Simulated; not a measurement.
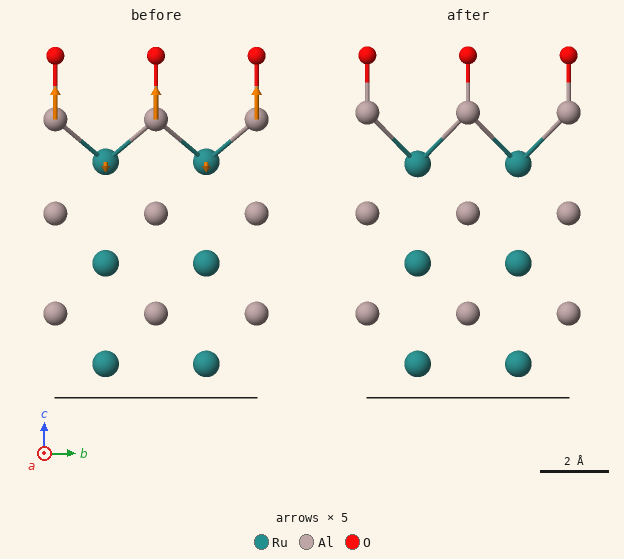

The structure of a slab of composition Al3Ru3O (cut from the Pm-3m phase) before (left) and after (right) a constrained relaxation, at one scale. The orange arrows give the displacements, magnified 5 times.

The picture is a ball-and-stick view of the 2 × 2 repeat of the cell, outlined in the plane, without the vacuum, seen along the a axis.

Case: O put at a top Al site. The slab is the (1 0 0) face of AlRu with O on it. 3 atoms are held fixed.

These are results of DFT PBEsol, scalar-relativistic, plane waves, PAW, not measurements. Set-up: plane-wave cutoff 420 eV; k-point mesh 10 × 10 × 1; occupations gaussian; smearing width 0.1 eV; no spin polarisation; dipole correction; atoms relaxed in a fixed cell; force threshold 0.03 eV/Å; at most 70 steps.

**Describe what moved and what it gained.**

The energy falls by 0.492 eV per cell of the calculation in 4 accepted moves (5 points after the start). Largest force component left free by the constraints: 4.2 eV/Å at the start, 0.0038 eV/Å at the end. 1 step only repeated the SCF at the same geometry. An Al atom moves most: 0.20 Å along the normal (+c). By element the largest moves are Al 0.20 Å, Ru 0.06 Å, O 0.01 Å. The cell doesn't change. Near-neighbour distances that change, for instance: Al–O 1.880 → 1.694 Å, Al–Ru 2.451 → 2.595 Å, Al–Ru 2.603 → 2.562 Å, Al–Ru 2.566 → 2.571 Å. Bond angles that change, for instance: Ru–Al–Ru 118.4° → 108.4°, Al–Ru–Al 118.4° → 108.4°, Ru–Al–O 120.8° → 125.8°. The run took 64 s on 2 threads of Arm Neoverse V2 (shared host), peak memory 0.51 GiB.

Limits of the set-up: the cell has an odd number of electrons but was run without spin polarisation; the periodic images lie only 3.0 Å apart, so the values are limited by the cell's size.
